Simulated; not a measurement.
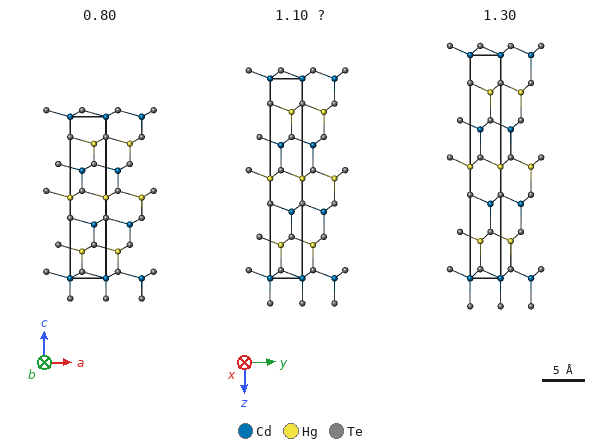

Energy scan for a crystal of CdHgTe$_{2}$ (R3m), in which the ratio of the cell's length along z to its lengths across, counted as 1 for the reference, is changed at fixed volume (a c/a path), with the atoms kept at their fractional coordinates. x, y and z are the Cartesian axes of the input. The picture is a ball-and-stick view of the conventional cell (3 times the calculation's cell), repeated 2 × 2 × 1 with one cell outlined, seen along the b axis. Lengths and directions refer to the drawn axes.

Level of theory: DFT PBEsol, scalar-relativistic, plane waves, PAW. Settings: plane-wave cutoff 420 eV; k-point mesh 12 × 12 × 12; occupations gaussian; smearing width 0.15 eV; no spin polarisation. Energies (free energies at the smearing named) are counted from the relaxed crystal.

```
axial ratio over its reference value  energy change (meV/atom)
                                0.80                       345
                                0.85                       169
                                0.92                        40
                                0.96                         9
                                1.00                         0
                                1.05                        12
                                1.10                         ?
                                1.20                       146
                                1.30                       281
```

Estimate the missing energy from the other rows, and compare with the calculation.

A straight line between the two neighbours gives 57 meV/atom. A cubic through the four nearest rows (1.00, 1.05, 1.20, 1.30) gives, with Lagrange weights, (−0.3333)(0) + (1.0667)(12) + (0.3333)(146) + (−0.0667)(281) = 43 meV/atom. The calculation gives 43 meV/atom, so the cubic is right to the digits shown and the straight line 14 meV/atom too high, as the curve bends upwards here.

The whole profile:

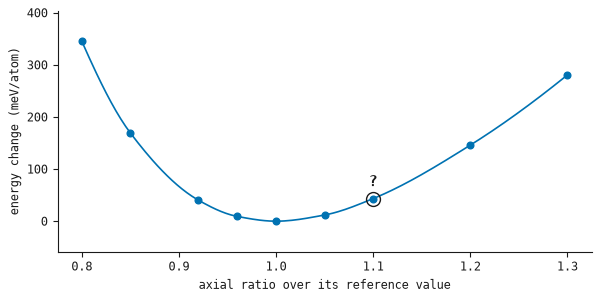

Timing: 9 of the runs behind this (PBEsol single point; inputs of 4 atoms) took 23 to 38 s of wall time each (median 26 s), on one thread of AMD EPYC 9R45 (Zen 5). Launch command: `dft run input.yaml --threads 1 --pin off --max-ram 2560MiB --backend cpu --events-out ev --progress --plain --runs-dir out`. The hosts were shared, so the times are rough. The program was a development build.
